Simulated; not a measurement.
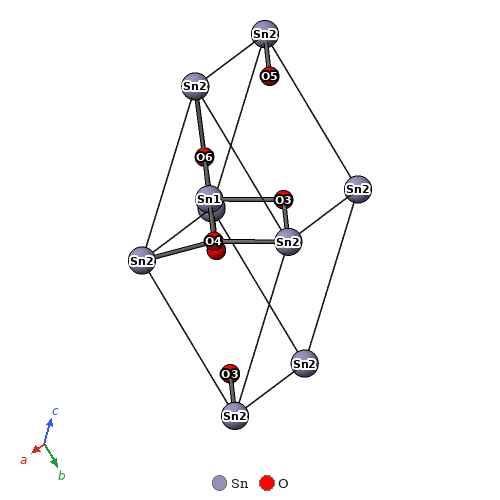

The system is SnO₂ (I4_1/amd, No. 141; 6 atoms in the cell); the picture shows the reference structure. The energy is mapped over volume and the cell's shape. First axis: volume per atom. Second axis: c/a of the conventional cell. Relaxed at each point: the atoms inside the fixed cell. The grid has 5 × 5 points. Points are written as (first, second). Energies: meV/atom, counted from the lowest grid point. The band gap closes in part of the range. Computed with DFT PBEsol, scalar-relativistic, plane waves, PAW. Settings: cutoff 520 eV, k-mesh 10×10×10, gaussian smearing 0.05 eV, no spin polarisation.

Its coordinates:

```yaml
crystal:
  lattice:
    - [-2.00519, 2.00519, 5.12460]
    - [2.00519, -2.00519, 5.12460]
    - [2.00519, 2.00519, -5.12460]
  atoms:
    - { symbol: Sn, position: [0.75000, 0.25000, 0.50000] }
    - { symbol: Sn, position: [0.00000, 0.00000, 0.00000] }
    - { symbol: O, position: [0.79713, 0.79713, 0.00000] }
    - { symbol: O, position: [0.95287, 0.45287, 0.50000] }
    - { symbol: O, position: [0.20287, 0.20287, 0.00000] }
    - { symbol: O, position: [0.54713, 0.04713, 0.50000] }
```

Range: volume per atom from 11.54 to 15.93 Å³; c/a of the conventional cell from 2.265 to 2.883.

Question: Predict the map.

Answer: The lowest grid point is at (13.74 Å³, 2.556). It is the only kind of minimum in the scanned range. The highest grid point, (11.54 Å³, 2.883), lies 332 meV/atom above the lowest. Round the minimum the two coordinates are weakly coupled (coupling −0.11 in units of the two stiffnesses).

```csv
"c/a of the conventional cell ↓, volume per atom →",11.54,12.64,13.74,14.84,15.93
2.883,332,108,40,71,162
2.715,276,69,11,45,137
2.556,235,49,0,36,125
2.406,213,50,11,47,131
2.265,213,74,43,79,157
```

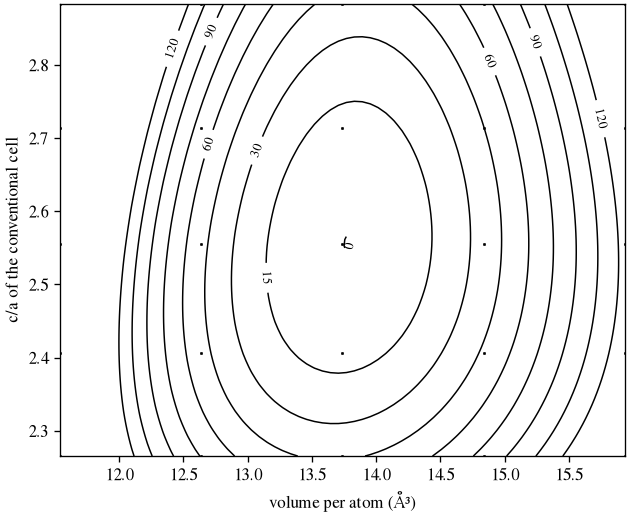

Drawn: contour lines labelled in meV/atom (none above 120), dots at the grid points. Between grid points the surface is interpolated.

The whole map (25 points run) took 31 min on 2 threads of Arm Neoverse N1 (shared host).

PAW datasets: the set soft_1.
